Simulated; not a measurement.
A periodic structure is given below.

```cif
data_structure
_symmetry_space_group_name_H-M 'P 1'
_symmetry_Int_Tables_number 1
_cell_length_a 3.9045
_cell_length_b 3.9045
_cell_length_c 6.4508
_cell_angle_alpha 90.000
_cell_angle_beta 90.000
_cell_angle_gamma 120.000
_cell_volume 85.17
loop_
_atom_site_label
_atom_site_type_symbol
_atom_site_fract_x
_atom_site_fract_y
_atom_site_fract_z
_atom_site_occupancy
Si1 Si 0.66667 0.33333 0.87461 1
Si2 Si 0.33333 0.66667 0.37461 1
Ge1 Ge 0.66667 0.33333 0.52364 1
Ge2 Ge 0.33333 0.66667 0.00039 1
```

**What would you see if this were drawn?**

The stoichiometry is SiGe. The symmetry is that of P3m1 (No. 156), on a primitive hexagonal lattice. Atoms per cell: 4 (2 Si, 2 Ge). The polyhedra are GeSi4 tetrahedra; they share corners. Each Si atom is coordinated by four Ge in a tetrahedral arrangement at 2.26 to 2.45 Å. Each Ge has four Si in a distorted tetrahedral arrangement at 2.26 to 2.45 Å. The bonds build a three-dimensional framework.

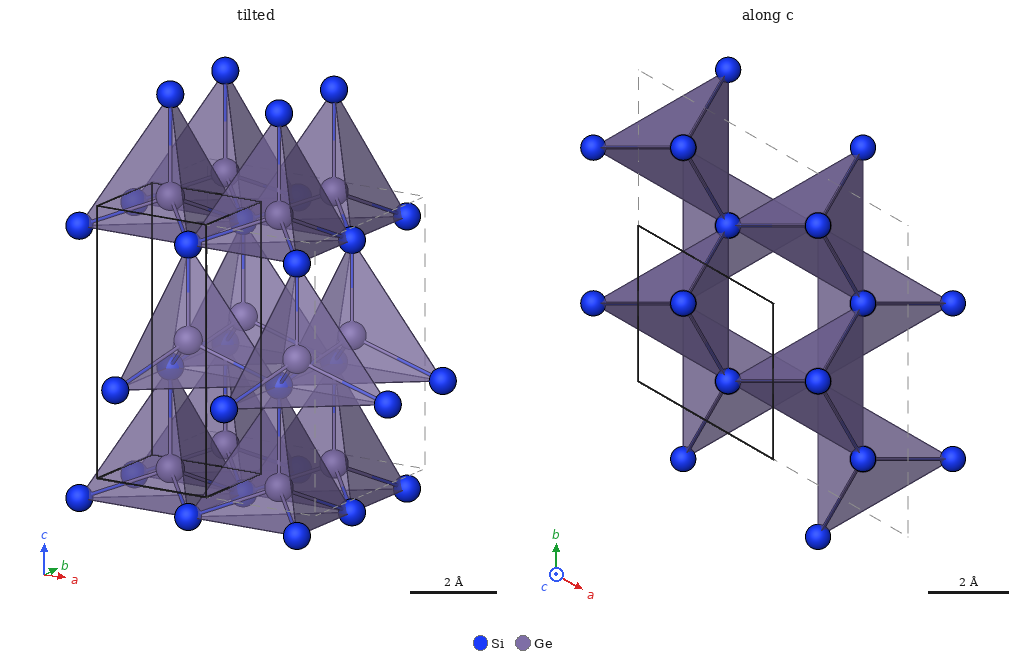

The image is a polyhedral drawing of a crystal, viewed slightly off an axis and along the c axis. Shown are 2×2×1 repeats of the conventional unit cell, one of them outlined in solid lines. Some neighbours outside the box are added.

The structure was taken from a structure listed in the Materials Project. The cell was then strained or its atoms displaced on purpose. A calculation with the program used it as input.

At this level of theory the run's own cell isn't at rest (force components up to 2.4 eV/Å), so its distances can differ from those at equilibrium, the more so the softer the solid.

Run time: the PBEsol single point behind this (4 atoms in its input) took 11 s of wall time on 2 threads of Intel Xeon Platinum 8259CL (Skylake/Cascade Lake), with a peak memory of 0.47 GiB. The command was `dft run input.yaml --threads 2 --pin off --max-ram 5120MiB --backend cpu --events-out ev --progress --plain --runs-dir out`. The host was shared, and the program was a development build.
